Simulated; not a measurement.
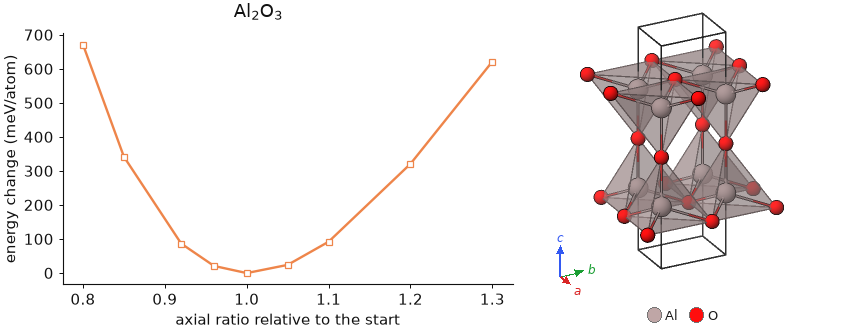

Plotted: energy change against relative axial ratio for Al₂O₃, space group P-3m1 (No. 164). The cell is drawn beside the plot.

Structure:
```
CELL_PARAMETERS angstrom
3.01748 0.00000 0.00000
-1.50874 2.61322 0.00000
0.00000 0.00000 7.57464
ATOMIC_POSITIONS crystal
Al 0.00000 0.00000 0.27795
Al 0.00000 0.00000 0.72205
O 0.33333 0.66667 0.19945
O 0.66667 0.33333 0.80055
O 0.00000 0.00000 0.50000
```

Method: deformation of a crystal at fixed volume, lengths along the axis scaled against those across it, fractional coordinates fixed, by plane-wave density functional theory with PAW datasets, free energies less that of the undisturbed cell; scalar-relativistic. Level: PBEsol, no spin polarisation.

- wave cutoff: 420 eV
- k mesh: 12×12×4
- occupations: Gaussian
- smearing width: 0.05 eV
- k shift: (0, 0, 0) (mesh steps)
- start: as given
- path: axial
- axis direction: (0, 0, 1) (Cartesian unit vector)

Where is the energy change lowest, and are there other minima?

The lowest computed point is at relative axial ratio 1.00 (0 meV/atom), in a single well.

Keep in mind: gap closes along the scan on a mesh chosen for the insulator; reference crystal is not relaxed; the atomic fractions, and in a volume scan the shape, are frozen while scaling, which makes layered, chain and framework solids too stiff.

The computed values:

```tsv
axial ratio relative to the start	energy change (meV/atom)
0.80	672
0.85	342
0.92	87
0.96	21
1.00	0
1.05	24
1.10	92
1.20	321
1.30	622
```

Run times: 9 of the runs behind this (PBEsol single point; inputs of 5 atoms) took 6.8 to 9.9 s of wall time each (median 7.6 s), on one thread of Intel Xeon at 2.5 GHz (Skylake/Cascade Lake). Launch command: `dft run input.yaml --threads 1 --pin off --max-ram 2560MiB --backend cpu --events-out ev --progress --plain --runs-dir out`. The hosts were shared with other jobs. The program was a development build.
